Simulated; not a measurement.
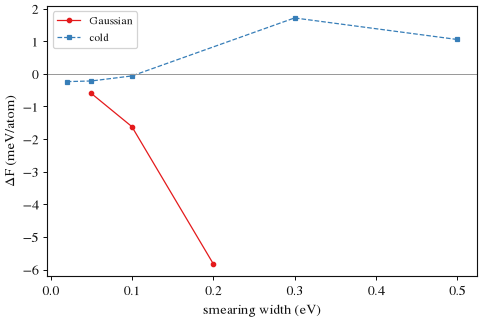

Free energy against smearing width for several smearing schemes.
The run: Hf₃N₂ (R3m, 5 atoms in the cell), by DFT PBEsol, scalar-relativistic, plane waves, PAW; cutoff 420 eV, 12×12×12 k-mesh.
ΔF is counted from the tetrahedron result.

Question: Which schemes tolerate a large width?

Answer: Gaussian smearing: −5.8 meV/atom at 0.2 eV. Cold smearing: 1.1 meV/atom at 0.5 eV. Plain smearing lowers the free energy by a term of second order in the width; Methfessel–Paxton and cold smearing are built to cancel that term.

Time and hardware: 9 timed runs behind this (PBEsol single point) took 66 to 94 s of wall time each (median 72 s), on one thread of Intel Xeon at 2.7 GHz. Shared hosts; development build.
